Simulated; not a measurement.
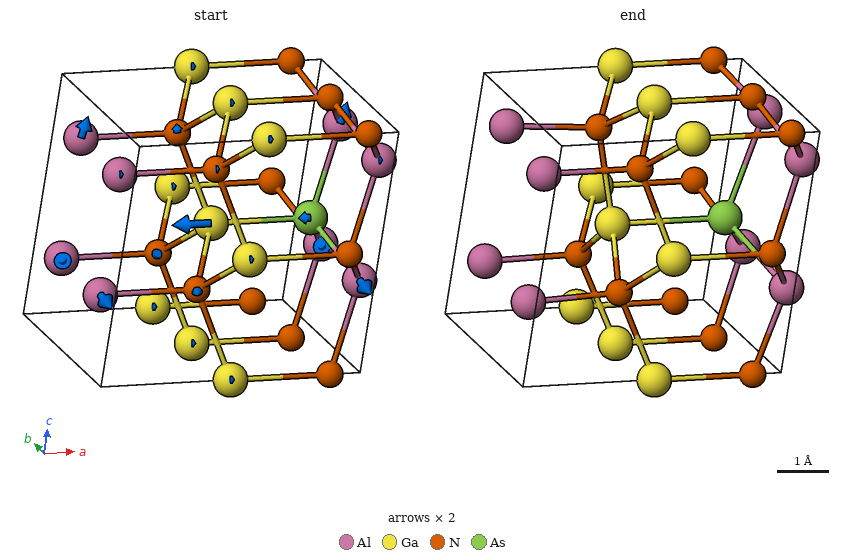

The structure of solid Al$_{4}$Ga$_{4}$AsN$_{7}$ (set up in P3m1) before (left) and after (right) a relaxation, at one scale. The blue arrows give the displacements (the part carried along by the change of the cell is left out), magnified 2 times.

The picture is a ball-and-stick view of the cell of the calculation (origin shifted), seen slightly off an axis.

Case: 1 of 8 N sites taken by As, cell and atoms relaxed.

Theory: DFT r2SCAN, scalar-relativistic, plane waves, PAW.

Input file:
```yaml
crystal:
  lattice:
    - [0.0, 0.0, -5.2801310198]
    - [3.2505053461, 5.6300404096, 0.0]
    - [3.250505346, -5.6300404096, 0.0]
  atoms:
    - { symbol: Al, position: [0.0009451692, 0.5, 0.5] }
    - { symbol: Al, position: [0.0009451692, 0.5, 0.0] }
    - { symbol: Al, position: [0.0009451692, 0.0, 0.5] }
    - { symbol: Al, position: [0.0009451692, 0.0, 0.0] }
    - { symbol: Ga, position: [0.5029626936, 0.3333333333, 0.6666666667] }
    - { symbol: Ga, position: [0.5029626936, 0.3333333333, 0.1666666667] }
    - { symbol: Ga, position: [0.5029626936, 0.8333333333, 0.6666666667] }
    - { symbol: Ga, position: [0.5029626936, 0.8333333333, 0.1666666667] }
    - { symbol: "N", position: [0.8866377267, 0.3333333333, 0.6666666667] }
    - { symbol: "N", position: [0.8866377267, 0.3333333333, 0.1666666667] }
    - { symbol: As, position: [0.8866377267, 0.8333333333, 0.6666666667] }
    - { symbol: "N", position: [0.8866377267, 0.8333333333, 0.1666666667] }
    - { symbol: "N", position: [0.3730544006, 0.5, 0.5] }
    - { symbol: "N", position: [0.3730544006, 0.5, 0.0] }
    - { symbol: "N", position: [0.3730544006, 0.0, 0.5] }
    - { symbol: "N", position: [0.3730544006, 0.0, 0.0] }
basis:
  ecutwfc: 500
kpoints:
  mp_grid: { grid: [6, 6, 6] }
hamiltonian:
  xc: r2scan
scf:
  occupations: { method: gaussian, width: 0.02 }
output:
  forces: true
  stress: true
  eigenvalues: true
  write_density: true
  write_potential: true
  elf: true
  volumetric_format: npy
relax:
  adjacent_minimum: "off"
  f_tol: 0.015
  max_steps: 60
  cell: { stress_tol: 0.15 }
```

Launched with:
```bash
dft run input.yaml --threads 2 --pin off --max-ram 5120MiB --backend cpu --events-out ev --progress --plain --runs-dir out
```

Q: Describe what moved and what it gained.

A: The run was cut off at its time limit before it had confirmed the relaxation, so the last structure need not be the relaxed one. After 3 geometry steps the energy has fallen by 4.694 eV per cell of the calculation. Largest force component: 9.7 eV/Å at the start, 0.26 eV/Å at the end. The pressure goes from 6.90 to 0.07 GPa. The atom that moves furthest relative to the cell is Ga7 (0.41 Å along −a). Largest moves by element: Ga 0.41 Å, Al 0.24 Å, As 0.13 Å, N 0.10 Å. The drawn cell changes as follows: a 5.280 → 5.258 Å (−0.4 %), b = c 6.501 → 6.517 Å (+0.2 %); the volume changes by +0.1 %. Among the contacts that change: Ga7–As11 3.254 → 2.965 Å, Al1–As11 1.971 → 2.257 Å, Ga7–As11 (another image) 2.026 → 2.294 Å, Al1–N13 1.965 → 1.877 Å. Bond angles that change, for instance: Al3–N12–Al4 111.1° → 98.5°, As11–Ga7–N13 110.1° → 98.1°, N13–Ga7–N15 108.9° → 118.0°. The space group stays P3m1 (No. 156). Cost: 4.8 min on 2 threads of Arm Neoverse V2, with other jobs on the host, peak memory 1.1 GiB.
